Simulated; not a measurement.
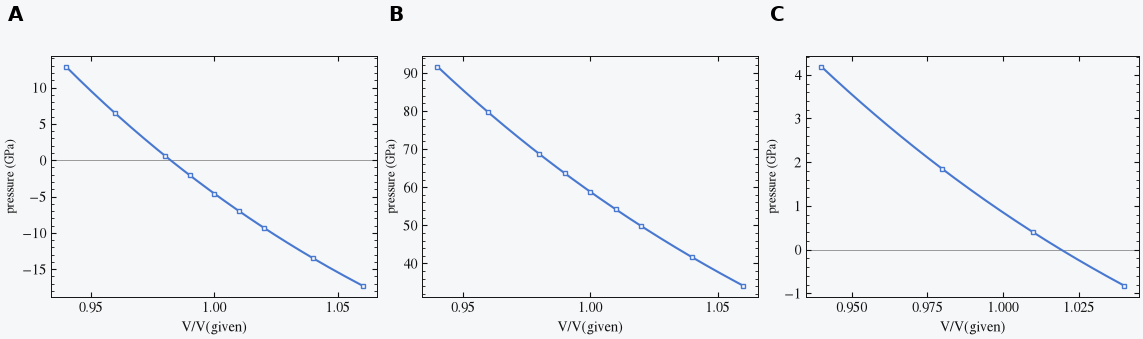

Each panel shows the pressure against V/V(given) for one of these solids: GaN, Fm-3m (No. 225), 7.9 Å³/atom; InSb, F-43m (No. 216), 34.0 Å³/atom; TiOs, Pm-3m (No. 221), 14.6 Å³/atom.

Calculation: periodic Kohn-Sham DFT of a crystal at fixed atoms, scaled to the stated factor times the given cell; pressure positive in compression. Level: PBEsol.

### Match the panels to the solids.

A is TiOs (pressure from −17.3 GPa to 12.9 GPa); B is GaN (pressure from 34.1 GPa to 91.7 GPa); C is InSb (pressure from −0.827 GPa to 4.189 GPa).

For GaN, limits of the calculation: cell far from its zero-pressure volume; the volumes run don't bracket the minimum of the energy, so any equilibrium value is extrapolated.

For InSb, limits of the calculation: PAW files made with PBE; no spin-orbit coupling on heavy atoms; small gap, it may come from the mesh.

For TiOs, limits of the calculation: PAW files made with PBE; no spin-orbit coupling on heavy atoms.

Timing: 22 timed runs behind this (inputs of 2 atoms) took 3.5 to 15 s of wall time each (median 4.2 s), on one thread of Intel Xeon 6975P-C (Granite Rapids) or Intel Xeon Platinum 8488C (Sapphire Rapids). The hosts were shared with other jobs. The program was a development build.
